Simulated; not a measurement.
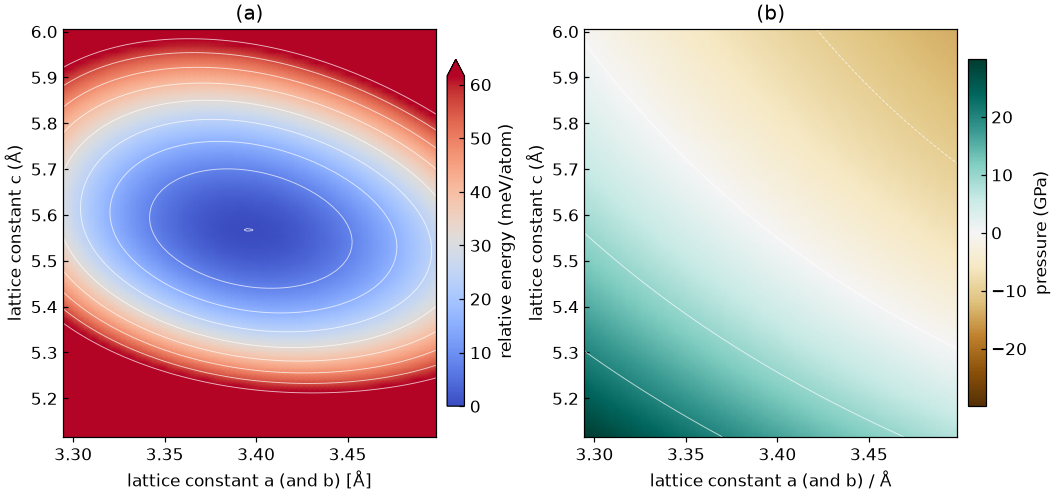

InGaN₂ (P3m1, No. 156; 4 atoms in the cell). 
- The energy is mapped over the lattice constants a and c of the conventional cell.
- The first coordinate is: lattice constant a (and b); the second: lattice constant c.
- Nothing is relaxed (fractional coordinates fixed).
- The scan uses a 5 × 5 grid.
- Points are written as (first, second).
- All energies are given in meV/atom relative to the lowest grid point.
- The band gap closes in part of the range.
- The calculation used DFT PBE, scalar-relativistic, plane waves, PAW. Settings: cutoff 520 eV, k-mesh 12×12×6 in the order of the run's cell vectors, gaussian smearing 0.03 eV, no spin polarisation.

Panel (a) is the energy; panel (b) is the computed pressure, in GPa.

Drawn: a smooth colour map with a few white contour lines, one colour for all values above the top of the scale. Between grid points the surface is interpolated.

> How does the pressure vary over the map, and what is it at the lowest grid point?

It runs from −13.9 GPa at (3.498 Å, 6.006 Å) to 29.9 GPa at (3.295 Å, 5.116 Å). At the lowest grid point, (3.396 Å, 5.561 Å), it is 0.0 GPa.

```
lattice constant c ↓, lattice constant a (and b) →  3.295  3.345  3.396  3.447  3.498
                                             6.006   −0.5   −4.9   −8.5  −11.5  −13.9
                                             5.784    3.9   −0.9   −5.0   −8.4  −11.2
                                             5.561   10.0    4.6    0.0   −3.8   −7.0
                                             5.339   18.4   12.3    7.1    2.7   −1.0
                                             5.116   29.9   23.0   17.0   11.9    7.6
```

PAW datasets: the set soft_1.

Run time: the run behind this (4 atoms in its input) took 15 min of wall time on one thread of Arm Neoverse N1. The command was `dft run input.yaml --threads 1 --pin off --max-ram 2048MiB --backend cpu --events-out ev --progress --plain --runs-dir out`. The host was shared, and the program was a development build.
